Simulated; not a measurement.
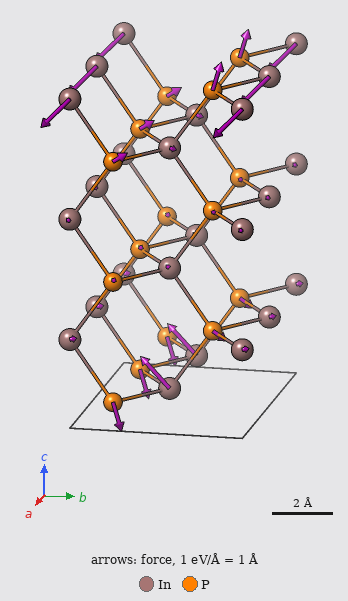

Starting geometry of a slab of composition InP (cut from the F-43m phase) with the computed forces as purple arrows. The picture is a ball-and-stick view of the 2 × 1 repeat of the cell, outlined in the plane, without the vacuum, seen slightly off an axis.

Case: (1 1 0) slab, atoms relaxed. The slab is the (1 1 0) face of InP.

Level of theory: DFT PBE, scalar-relativistic, plane waves, PAW. Set-up: plane-wave cutoff 420 eV; k-point mesh 8 × 6 × 1; occupations gaussian; smearing width 0.05 eV; no spin polarisation; dipole correction; atoms relaxed in a fixed cell; force threshold 0.02 eV/Å; at most 60 steps.

### What follows when this structure is relaxed?

It isn't relaxed: the largest force vector, on In atoms, is 1.49 eV/Å. The final displacements follow the starting forces only in part (cosine between the two patterns 0.85). The largest moves relative to the layer's centre, 0.55 Å, are those of In atoms. Largest moves by element: In 0.55 Å, P 0.24 Å. The lattice vectors keep their values. Some distances before and after: In–P 2.581 → 2.541 Å, In–P 2.581 → 2.618 Å, In–P 2.581 → 2.570 Å. Bond angles that change, for instance: In–P–In 109.5° → 91.0°, P–In–P 109.5° → 123.0°, In–P–In 109.5° → 96.3°. After 4 geometry steps the energy has fallen by 1.167 eV per cell of the calculation. Largest force component: 1.1 eV/Å at the start, 0.02 eV/Å at the end.

Time and hardware: the PBE relaxation behind this (12 atoms in its input) took 72 s on 4 threads of Intel Xeon 6975P-C (Granite Rapids), with a peak memory of 1.6 GiB. Command: `dft run input.yaml --threads 4 --pin off --max-ram 8192MiB --backend cpu --events-out ev --progress --plain --runs-dir out`. The host was shared with other jobs. The program was a development build.
